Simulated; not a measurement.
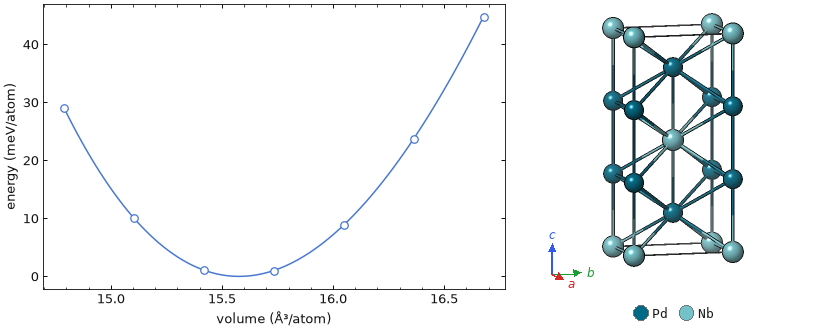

The plot gives the computed energy against volume for NbPd₂, space group Immm (No. 71). The conventional cell is drawn beside the plot.

The given structure:
```yaml
crystal:
  lattice:
    - [-1.41761, 1.97229, 4.22047]
    - [1.41761, -1.97229, 4.22047]
    - [1.41761, 1.97229, -4.22047]
  atoms:
    - { symbol: Pd, position: [0.33342, 0.33342, 0.00000] }
    - { symbol: Pd, position: [0.66658, 0.66658, 0.00000] }
    - { symbol: Nb, position: [0.00000, 0.00000, 0.00000] }
```

Computed with an electronic-structure code: plane-wave DFT, no spin polarisation; energies at scaled volumes of the given cell, shape and fractions fixed, counted from the fit's minimum, third-order Birch-Murnaghan fit. Level: r2SCAN.

k mesh 11×11×11; occupations Fermi–Dirac; smearing width 0.05 eV; potentials built-in PAW; wave cutoff 500 eV; density cutoff 2000 eV.

This calculation gives: equilibrium volume 15.58 Å³/atom and bulk modulus 211 GPa.

Now the level changes from r2SCAN to LDA. The second calculation uses wave cutoff 420.0 eV. How do these quantities change?

The equilibrium volume falls from 15.58 to 14.91 Å³/atom (−4.3 %) and the bulk modulus rises from 211 to 239 GPa (+13 %).

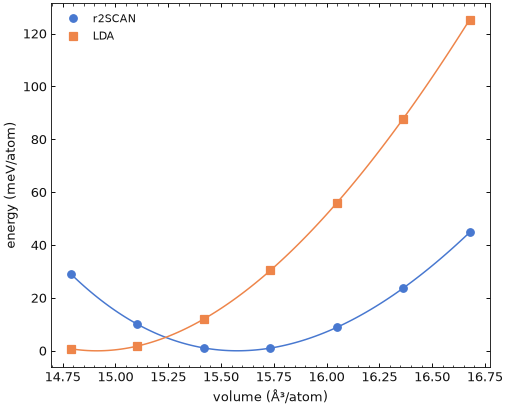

The two results together.

For both, limits of the calculation: the atomic fractions, and in a volume scan the shape, are frozen while scaling, which makes layered, chain and framework solids too stiff.

V0 and the bulk modulus come from third-order Birch–Murnaghan fits.

Wall time of the runs with 3 atoms in the input: LDA single point (7 runs), 5.9 to 7.5 s each; r2SCAN single point (7 runs), 13 to 23 s each; LDA equation of state, 45 s; r2SCAN equation of state, 1.8 min. They ran on 2 threads of Intel Xeon Platinum 8375C (Ice Lake). Each time covers all that its run computed. The hosts were shared, and the program was a development build.
